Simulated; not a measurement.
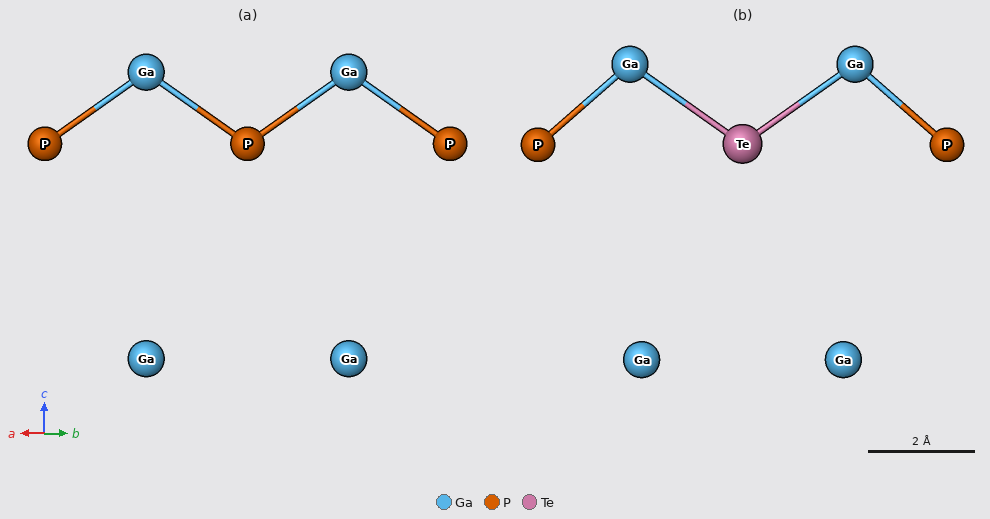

Left: perfect GaP. Right: the same region with one point defect, after relaxing the atoms in a supercell of 54 sites. A ball-and-stick model of the atoms within 4.6 Å of one point, in a slice 3.4 Å thick across the line of sight, seen along [110].

Theory: DFT, PBE, plane-wave PAW, default files, scalar-relativistic, frozen cores. Settings: plane-wave cutoff 420 eV; k-point mesh 3 × 3 × 3; occupations fermi dirac; smearing width 0.01 eV; no spin polarisation. A uniform background neutralises the charged cell. The axes drawn are those of the host's conventional cell.

Which defect is it?

A phosphorus atom is replaced by tellurium.

The charge state of the cell is +1.

What does the relaxation do around it?

In the host the P atom has 4 Ga at 2.36 Å; the Te atom ends with 4 Ga at 2.62 Å. Of the host's atoms, a gallium atom moves furthest from its site, by 0.26 Å. Relaxing the atoms from the host's sites lowers the energy by 1.76 eV.

Limits of the set-up: the cell is charged, on a uniform background, and energies carry no finite-size correction.

Cost: the run behind this (54 atoms in its input) took 3.4 min of wall time on 4 threads of Intel Xeon Platinum 8259CL (Skylake/Cascade Lake), with a peak memory of 6.6 GiB. The machine was shared, so the time is rough. The program was a development build.
